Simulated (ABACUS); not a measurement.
# Energy of CeSb along an even scaling of the cell

System: CeSb (2 atoms in the cell).
Method: Kohn-Sham DFT of a periodic cell, PBE, PseudoDojo NC SR 0.4.1 PBE standard, lanthanides 3+ (f in core), spin-polarised (ABACUS 3.10.1).

The 7 runs differ only in the geometry, by an even scaling of the cell at fixed fractional positions. The structure derives from an entry of the Crystallography Open Database.

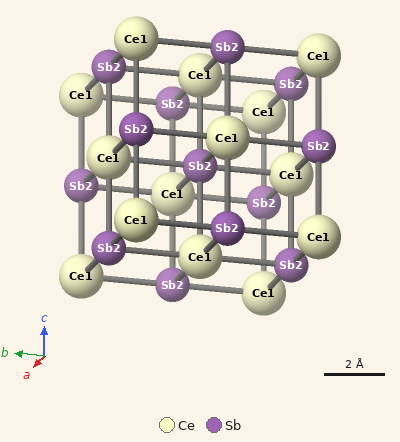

Figure 1. The structure of run 4 (ball-and-stick view of the cell 4 times as large as that of the calculation, set on its symmetry axes, seen at an oblique angle; atoms are numbered from 1 in the order of the input).

### Input file of run 4
```
INPUT_PARAMETERS
suffix              CeSb
calculation         scf
basis_type          pw
pseudo_dir          ./
symmetry            1
dft_functional      pbe
ecutwfc             81
pseudo_rcut         10
nspin               2
nbands              17
ks_solver           dav
smearing_method     fd
smearing_sigma      0.00367493
scf_thr             1e-08
scf_nmax            100
mixing_type         broyden
mixing_beta         0.4
cal_force           1
cal_stress          1
kpar                4
```

### File STRU of run 4
```
ATOMIC_SPECIES
Ce 140.1160 Ce.upf
Sb 121.7600 Sb.upf

LATTICE_CONSTANT
1.8897261246

LATTICE_VECTORS
0.0000000000 3.1995000000 3.1995000000
3.1995000000 0.0000000000 3.1995000000
3.1995000000 3.1995000000 0.0000000000

ATOMIC_POSITIONS
Direct

Ce
0.0
1
0.0000000000 0.0000000000 0.0000000000 1 1 1 mag 0

Sb
0.0
1
0.5000000000 0.5000000000 0.5000000000 1 1 1 mag 0
```

### File KPT of run 4
```
K_POINTS
0
Gamma
7 7 7 0 0 0
```

Command:
```bash
OMP_NUM_THREADS=1 mpirun -np 4 abacus > log
```

Lattice vectors (Å) and fractional positions of run 4:
```
   0.000000    3.199500    3.199500
   3.199500    0.000000    3.199500
   3.199500    3.199500    0.000000
Ce  0.000000  0.000000  0.000000
Sb  0.500000  0.500000  0.500000
```

Run 6 differs from it as follows:
```diff
-0.0000000000 3.1995000000 3.1995000000
-3.1995000000 0.0000000000 3.1995000000
-3.1995000000 3.1995000000 0.0000000000
+0.0000000000 3.2416035125 3.2416035125
+3.2416035125 0.0000000000 3.2416035125
+3.2416035125 3.2416035125 0.0000000000
```

### Results, with one run withheld

| run | volume per atom (Å³) | free energy per atom, from the lowest run given (meV) | pressure (GPa) |
| --- | --- | --- | --- |
| 1 | 30.787 | 70.52 | 7.12 |
| 2 | 31.443 | 44.68 | 5.48 |
| 3 | 32.098 | 25.23 | 4.00 |
| 4 | 32.753 | 11.54 | 2.66 |
| 5 | 33.408 | 3.10 | 1.44 |
| 6 | 34.063 | ? | ? |
| 7 | 34.718 | 0.00 | −0.68 |

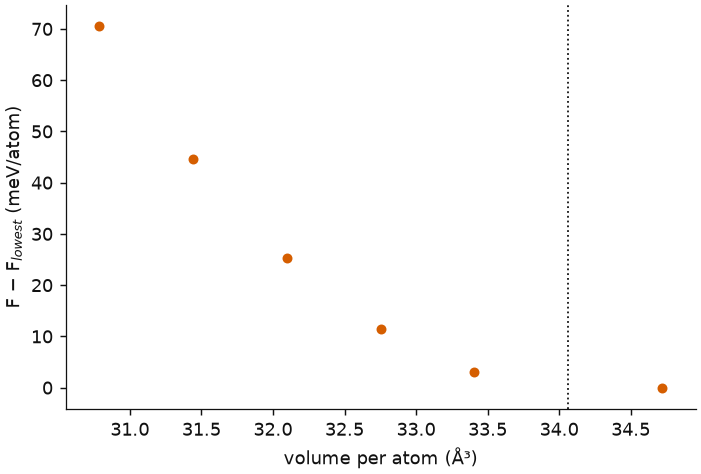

Figure 2. Free energy per atom of the runs given; the dotted line marks run 6.

What should run 6 give?

A cubic polynomial in V^(−2/3) (the Birch–Murnaghan form), fitted to the 6 runs given, misses them by at most 0.01 meV per atom. With x = V^(−2/3) − 0.09821 Å⁻², it reads F = 16.359 + 9934.7 x + 1.4325e+06 x² + 3747.7 x³ (meV per atom). At run 6 it gives −0.61 meV per atom, and the run itself gives −0.61. The slope of the fit gives a pressure −dF/dV of 0.36 GPa there, and the run prints 0.33 GPa. The fit has its minimum at 34.291 Å³ per atom, where V d²F/dV² gives 53.4 GPa: the bulk modulus at this level, since symmetry fixes the shape and the positions.

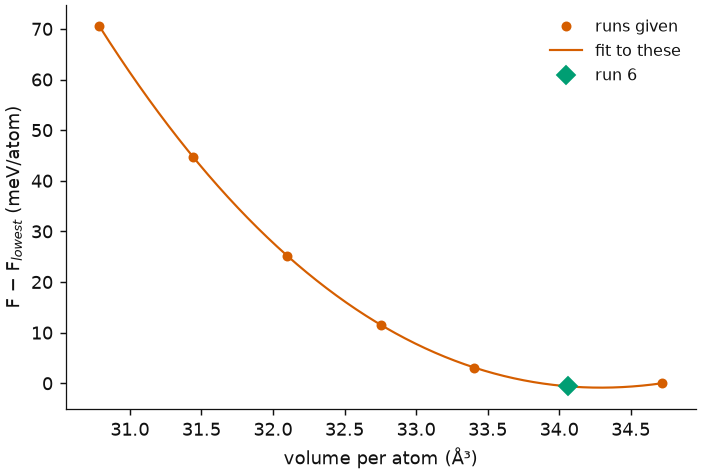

Figure 3. The fit and the withheld run.

### Some lines of the output (run 6)
```
[...]
 E_Fermi        0.7234490200         9.8430288848
 E_Fermi        0.7243118498         9.8547682862
 E_Fermi        0.7261833534         9.8802313995
 E_Fermi        0.7266588340         9.8867006450
 E_Fermi        0.7269432979         9.8905709745
 E_Fermi        0.7270838511         9.8924832988
 E_Fermi        0.7270687398         9.8922776989
 E_Fermi        0.7270633290         9.8922040816
 E_KS(sigma->0) -253.5570422748      -3449.8205429642
 E_Fermi        0.7270682622         9.8922712009
 final etot is -3449.8224253 eV
 EFERMI = 9.8922712009 eV
 TOTAL-PRESSURE: 3.312926 KBAR
 !FINAL_ETOT_IS -3449.8224253027756276 eV
```

Notes: Points of doubt noted for this run: f electrons in core.

Time and hardware: 7 timed runs behind this (PBE equation of state; inputs of 2 atoms) took 16 to 21 s of wall time each (median 20 s), on 4 MPI ranks of Intel Xeon Platinum 8488C (Sapphire Rapids). The hosts were shared, so the times are rough.
